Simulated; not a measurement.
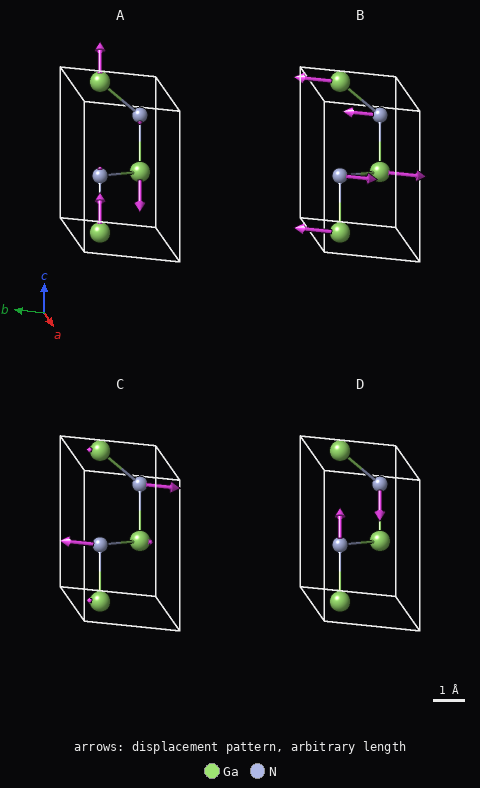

Four optical modes of solid GaN relaxed at 3 GPa at the zone centre, in no order (one member of each degenerate set). The pink arrows give the relative displacements of the atoms. Style: ball-and-stick. Shown: the cell of the calculation, from a free direction.

These are results of DFT PBE, scalar-relativistic, plane waves, PAW, not measurements. (plane-wave cutoff 420 eV; k-point mesh 12 × 12 × 6; occupations fixed; target pressure 3 GPa; no spin polarisation)

Frequencies are those without the non-analytic (LO–TO) term.

### Order them from the lowest to the highest frequency (imaginary ones first).

B (136 cm⁻¹), A (325 cm⁻¹), C (546 cm⁻¹), D (671 cm⁻¹). B, E₂: All motion is along b; atoms of one kind move against one another, with no net shift of any sublattice; it mainly bends the Ga–N bonds; the kinetic energy is shared as Ga 88 %, N 12 %. A, B₁: All motion is along c; atoms of one kind move against one another, with no net shift of any sublattice; it stretches short Ga–N bonds (1.96 Å). C, E₂: All motion is along b; atoms of one kind move against one another, with no net shift of any sublattice; it stretches short Ga–N bonds (1.96 Å); the kinetic energy is shared as N 88 %, Ga 12 %. D, B₁: The Ga atoms hardly move; all motion is along c; atoms of one kind move against one another, with no net shift of their sublattice; it stretches short Ga–N bonds (1.96 Å).

Cost: the PBE phonon run behind this took 1.9 min of wall time on one thread of AMD EPYC 9R45 (Zen 5), with a peak memory of 1.7 GiB. Command: `dft run input.yaml --threads 1 --pin off --max-ram 3072MiB --backend cpu --events-out ev --progress --plain --runs-dir out`. The host was shared with other jobs. The program was a development build.
